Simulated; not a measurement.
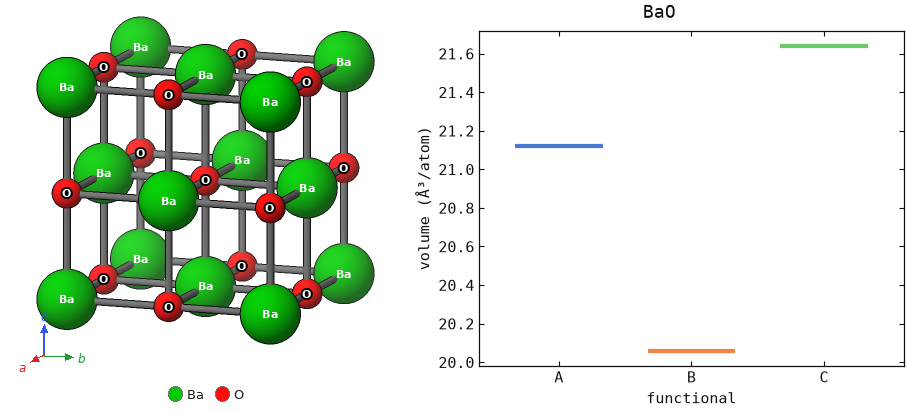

The figure shows the volume by functional for BaO, space group Fm-3m (No. 225). The labels are replaced by letters. In alphabetical order the cases are: LDA; PBE; PBE+D3(BJ). The conventional cell is drawn beside the plot.

The given structure:
```yaml
crystal:
  lattice:
    - [0.00000, 2.75000, 2.75000]
    - [2.75000, 0.00000, 2.75000]
    - [2.75000, 2.75000, 0.00000]
  atoms:
    - { symbol: Ba, position: [0.00000, 0.00000, 0.00000] }
    - { symbol: O, position: [0.50000, 0.50000, 0.50000] }
```

How it was computed, with an electronic-structure code: volume and cell lengths of one structure relaxed by several density functionals; plane waves with PAW datasets, Γ-centred k mesh. All runs: no spin polarisation.

- occupations: Gaussian
- smearing width: 0.02 eV

The space group named is that of the starting cell.

Q: Which letter stands for which functional?

A: A: PBE+D3(BJ) (21.1 Å³/atom); B: LDA (20.1 Å³/atom); C: PBE (21.6 Å³/atom).

Timing: 3 of the runs behind this (inputs of 2 atoms) took 4.8 to 5.3 s of wall time each, on 1 to 2 threads of Intel Xeon 6975P-C (Granite Rapids) or Intel Xeon Platinum 8259CL (Skylake/Cascade Lake). The hosts were shared, and the program was a development build.
